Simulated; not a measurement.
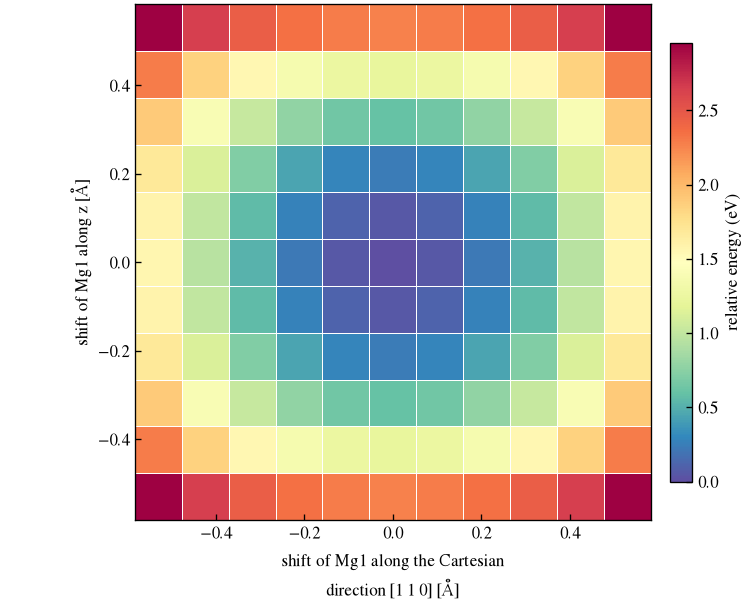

Energy landscape of MgO (Fm-3m, No. 225; 8 atoms in the cell). 
- One atom moved over a plane, all else fixed (x, y and z along the cube axes).
- The first coordinate is: shift of Mg1 along the Cartesian direction [1 1 0]; the second: shift of Mg1 along z.
- Nothing is relaxed (all other atoms fixed).
- The grid has 11 × 11 points; 36 points were computed and 85 follow by symmetry.
- Points are written as (first, second).
- All energies are given in eV per cell relative to the lowest grid point.
- Computed with DFT PBEsol, scalar-relativistic, plane waves, PAW. Settings: cutoff 420 eV, k-mesh 6×6×6, gaussian smearing 0.05 eV, no spin polarisation.

Drawn: one coloured cell a grid point. 

Q: Where are the wells?

A: The lowest grid point is at (0.000 Å, 0.000 Å). It is the only kind of minimum in the scanned range. The highest grid point, (−0.530 Å, −0.530 Å), lies 2.95 eV above the lowest. Near the minimum the well is nearly round, with a curvature of about 9.6 eV/Å². The gap on the k-mesh is 4.6 eV at the lowest point and runs from 4.4 to 4.6 eV over the map.

The whole map (36 points run) took 10 min on 2 threads of Arm Neoverse N1 (shared host).

PAW datasets: the set soft_1.
